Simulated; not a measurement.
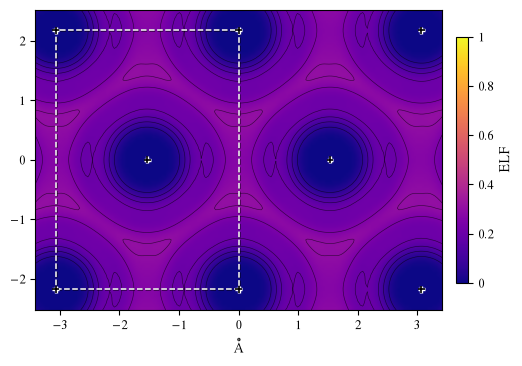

The ELF on a plane through atoms (crosses mark nuclei in the plane).

Theory: Kohn-Sham DFT of a periodic cell, PBEsol, built-in PAW.

Candidates:
A. Zn, a = 3.07 Å, b = 3.07 Å, c = 3.07 Å, α = 90.00°, β = 90.00°, γ = 90.00°. Space group Im-3m; a cell that goes back to a database of computed crystals (as listed there, or changed since), not necessarily the ambient phase.
B. Bi, a = 3.68 Å, b = 3.68 Å, c = 3.41 Å, α = 90.24°, β = 90.24°, γ = 90.00°. Space group C2/m; a cell that goes back to a database of computed crystals (as listed there, or changed since), not necessarily the ambient phase; computed pressure about 30 GPa in this cell.
C. Ni, a = 2.46 Å, b = 2.46 Å, c = 3.34 Å, α = 90.00°, β = 90.00°, γ = 90.00°. Space group I4/mmm; a cell that goes back to a database of computed crystals (as listed there, or changed since), not necessarily the ambient phase; computed pressure about 7 GPa in this cell; spin-polarised.

**Which candidate gave the map?**

Candidate A: Zn on the (11̄0) plane of the conventional cell, which holds Zn. Zn–Zn (2.66 Å): the ELF is about 0.30 at the midpoint (no shared electron pair shows on this line).

Wall times: PBEsol single point (2 runs), 1.9 to 2.7 s each on 1 to 2 threads; PBEsol cell relaxation (2 atoms), 74 s on 2 threads. They ran on Arm Neoverse V2 or Intel Xeon at 2.3 GHz. This isn't a like-for-like benchmark. The hosts were shared, and the program was a development build.
